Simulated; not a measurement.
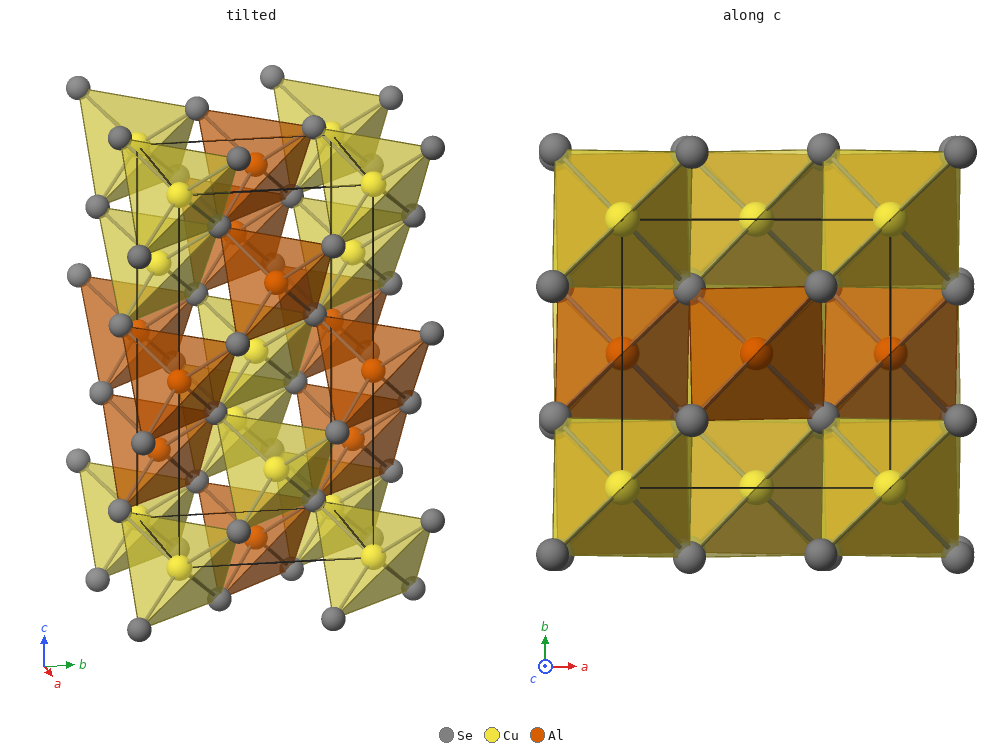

Polyhedral drawing of the structure, looking slightly off an axis and along the c axis. The outline marks the conventional unit cell. Some atoms of the next cells are drawn as well.

The cell is given by a = 5.586 Å, b = 5.586 Å, c = 10.862 Å, α = 90.00°, β = 90.00°, γ = 90.00°.

The composition is AlCuSe2.

> What kind of lattice is this?

Body-centred tetragonal.

> Describe the coordination of Cu.

Each Cu has four Se in a tetrahedral arrangement at about 2.4 Å.

> What does the coordination shell of Al look like?

Four Se in a tetrahedral arrangement at about 2.4 Å.

The structure is a structure as deposited in the Crystallography Open Database, scaled to 98.4 % of the listed volume; no relaxation was done. The program was used for an electronic-structure calculation on it.

Time and hardware: the run behind this (8 atoms in its input) took 93 s (wall time) on one thread (processor not recorded). The program was a development build.
